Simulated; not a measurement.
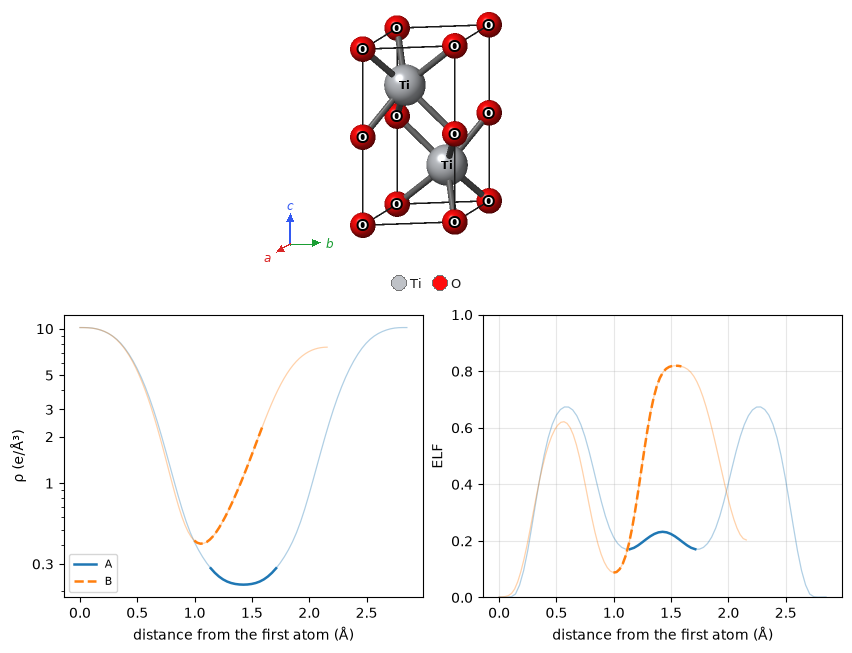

*TiO. Valence electron density and ELF along straight lines between neighbouring atoms. Thin, pale parts lie inside the atomic spheres. The structure is drawn too.*

Space group P6₃/mmc; a cell that goes back to a database of computed crystals (as listed there, or changed since), not necessarily the ambient phase; computed pressure about −10 GPa in this cell.

All numbers below come from Kohn-Sham DFT of a periodic cell, PBEsol, built-in PAW.

In a PAW calculation such maps are meaningful between the atoms, not at the nuclei.

Input

```
crystal:
  lattice:
    - [2.8516080131, 0.0, 0.0]
    - [-1.4258040066, 2.469564981, 0.0]
    - [0.0, 0.0, 5.567503]
  atoms:
    - { symbol: Ti, position: [0.6666666667, 0.3333333333, 0.75] }
    - { symbol: Ti, position: [0.3333333333, 0.6666666667, 0.25] }
    - { symbol: O, position: [0.0, 0.0, 0.5] }
    - { symbol: O, position: [0.0, 0.0, 0.0] }
hamiltonian:
  xc: pbesol
  pseudopotentials: { kind: paw }
kpoints:
  mp_grid: { grid: [10, 10, 4] }
scf:
  occupations: { method: fermi_dirac, width: 0.05 }
  n_extra_bands: 10
output:
  forces: true
  stress: true
  eigenvalues: true
  dos: { projected: false, de: 0.05, nscf_kmesh: { grid: [15, 15, 6] } }
  write_density: true
  write_potential: true
  elf: true
  volumetric_format: npy
```

Run with:

```sh
dft run input.yaml --threads 2 --pin off --max-ram 5632MiB --backend cpu --events-out ev --progress --plain --runs-dir out
```

Below, planes, directions and counts refer to the conventional cell (a = 2.85 Å, b = 2.85 Å, c = 5.57 Å, α = 90.00°, β = 90.00°, γ = 120.00°).

Q: Which curve belongs to which contact (Ti–O and Ti–Ti)? The first atom named is at distance zero.

A: Curve A: Ti–Ti (2.85 Å): the density is about 0.22 e/Å³ at the midpoint; the ELF is about 0.25 at the midpoint: no localised pair shows between them. Curve B: Ti–O (2.16 Å): the density is about 0.41 e/Å³ at the midpoint; the ELF peaks at about 0.80 in the valence shell of O, 0.6 Å from its nucleus, and is about 0.10 at the midpoint: no shared electron pair shows on this line.

Cost: a run of the calculation behind this (4 atoms in its input) took 3 s (wall time) on 2 threads of Arm Neoverse V1, with a peak memory of 0.33 GiB. The host was shared, so the time is rough. The program was a development build.
